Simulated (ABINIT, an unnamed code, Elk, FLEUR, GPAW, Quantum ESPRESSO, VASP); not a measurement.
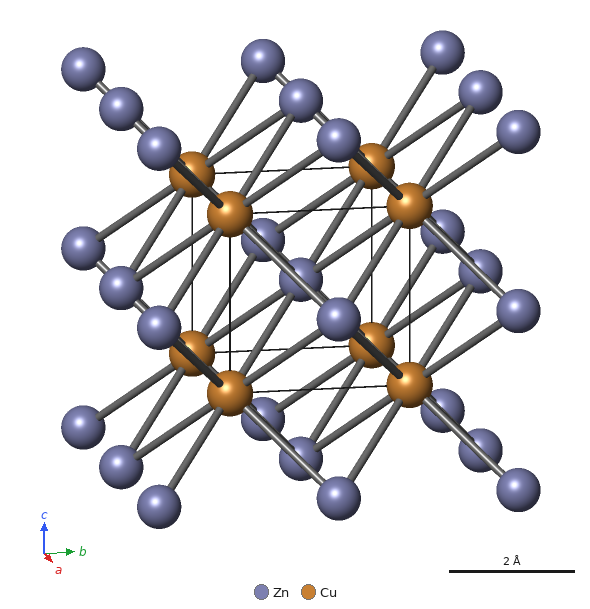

ZnCu, caesium chloride (CsCl, B2) type, space group Pm-3m (No. 221), a = 2.945 Å, b = 2.945 Å, c = 2.945 Å, α = 90.00°, β = 90.00°, γ = 90.00° (12.77 Å³/atom). View slightly off an axis, drawn as a ball-and-stick model. Thin lines show the conventional unit cell, with boundary atoms drawn in all their periodic places. Bonded neighbours in the next cells are drawn too. The cell is a structure as deposited in the Crystallography Open Database.

The cell was scaled uniformly, at fixed shape and fractional positions, in eight programs or potential sets. Alike in all runs: functional PBE; k mesh 9 × 9 × 9 on the run's cell of 2 atoms; occupations fermi-dirac, width 0.05 eV; no spin polarisation; no spin-orbit coupling.

Energies from VASP (PBE potentials, release 64 Zn, Cu):

| volume (Å³/atom) | E − E(lowest point) (meV/atom) |
| --- | --- |
| 12.005 | 38.85 |
| 12.260 | 21.96 |
| 12.516 | 10.22 |
| 12.771 | 3.08 |
| 13.026 | 0.00 |
| 13.282 | 0.55 |
| 13.537 | 4.33 |

**Fit a third-order Birch-Murnaghan equation of state to these points.**

V0 = 13.11 Å³/atom (a0 = 2.971 Å), B0 = 112 GPa and B0′ = 5.0. V0 lies 2.7 % above the volume of the cell as given.

The same fit in all programs:

```tsv
program	V0 (Å³/atom)	a0 (Å)	B0 (GPa)	B0′
VASP (PBE potentials, release 64 Zn, Cu)	13.11	2.971	112	5.0
unnamed code (unnamed-code PAW soft_1)	13.04	2.965	114	5.0
ABINIT (JTH PAW PBE v2.0)	13.04	2.965	116	4.9
unnamed-code LAPW (all-electron)	?	?	?	?
GPAW (PAW data 1.2.1)	13.09	2.969	113	5.1
Elk (all-electron)	13.04	2.965	114	5.2
FLEUR (all-electron)	13.04	2.966	114	5.0
Quantum ESPRESSO (SSSP 1.3 efficiency)	13.06	2.967	114	5.1
```

**Estimate the row of unnamed-code LAPW (all-electron).**

V0 = 13.04 Å³/atom, a0 = 2.966 Å, B0 = 114 GPa and B0′ = 5.0. The other rows span 13.04 to 13.11 Å³/atom and 112 to 116 GPa.

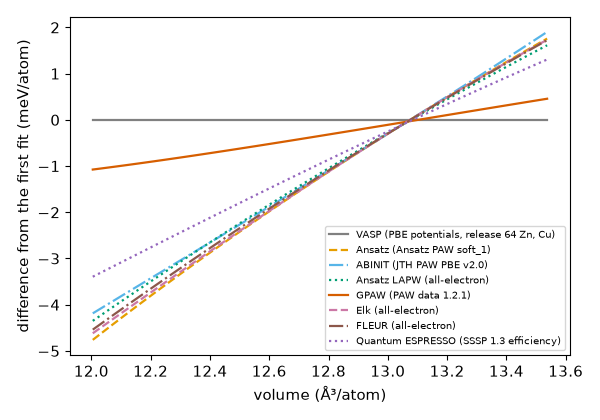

Each fitted curve, counted from its own minimum, less that of VASP (PBE potentials, release 64 Zn, Cu). With one functional throughout, the spread comes from potentials, basis sets and numerical settings; B0′ is uncertain by a few tenths over so narrow a range.

Wall time of the runs with 2 atoms in the input, where recorded: PBE equation of state in the unnamed code (2 runs), 8.7 s to 2.3 min each on one thread. Each time covers all that its run computed. The hosts were shared, and the unnamed code was a development build. Quantum ESPRESSO was version 7.5.
